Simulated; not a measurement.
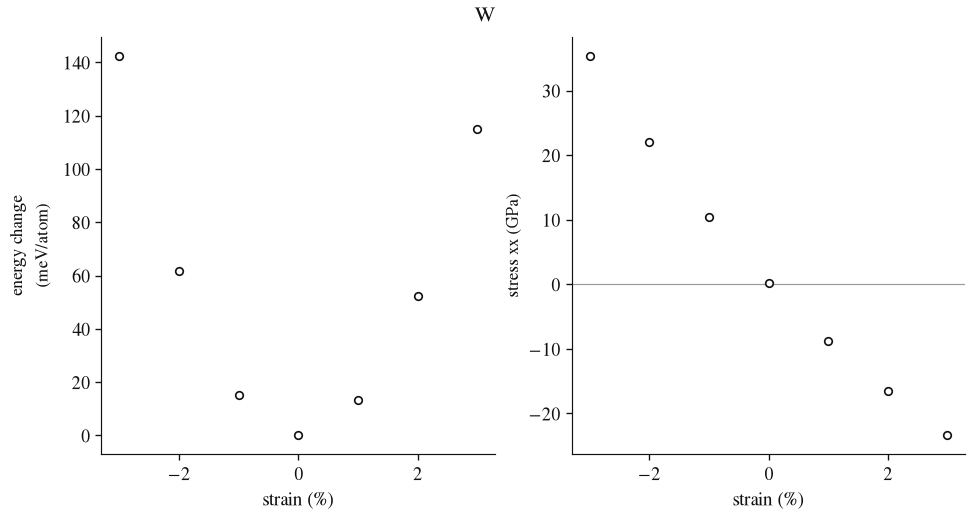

Method: energy, stress and cell of a relaxed crystal along a series of strains, atoms and what the cell freedom names relaxed within the symmetry; stress is positive in compression; plane waves with PAW datasets, Γ-centred k mesh; energies extrapolated to zero smearing. Level: r2SCAN, no spin polarisation.

```json
{"setting": "wave cutoff", "value": "500 eV"}
{"setting": "k mesh", "value": "16×16×16"}
{"setting": "occupations", "value": "Gaussian"}
{"setting": "smearing width", "value": "0.1 eV"}
{"setting": "strain kind", "value": "isotropic"}
{"setting": "cell freedom", "value": "cell held, all vectors scaled"}
```

Cell as given: a = 3.168 Å, b = 3.168 Å, c = 3.168 Å, α = 90.00°, β = 90.00°, γ = 90.00°; 2 atoms.

Figure. Energy change and stress xx against strain for W, space group Im-3m (No. 229).

The stress yy equals the stress xx; the stress zz equals the stress xx.

The energy rises on both sides of the starting structure, which is therefore the lowest of these points. The energy change is 142 meV/atom at strain −3 % and 115 meV/atom at 3 %; the lowest computed point is at strain 0 % (0 meV/atom), in a single well. The stress xx falls from 35.33 GPa at strain −3 % to −23.40 GPa at 3 %, and changes sign near 0 %. The solid is metallic at every point.

Limits of the calculation: given cell holds a small stress on this mesh.

Timing: 7 timed runs behind this (r2SCAN single point; inputs of 2 atoms) took 8.4 to 21 s of wall time each (median 17 s), on one thread of Arm Neoverse V2 or Intel Xeon at 2.5 GHz (Skylake/Cascade Lake). Launch command: `dft run input.yaml --threads 1 --pin off --max-ram 2560MiB --backend cpu --events-out ev --progress --plain --runs-dir out`. The hosts were shared, so the times are rough. The program was a development build.
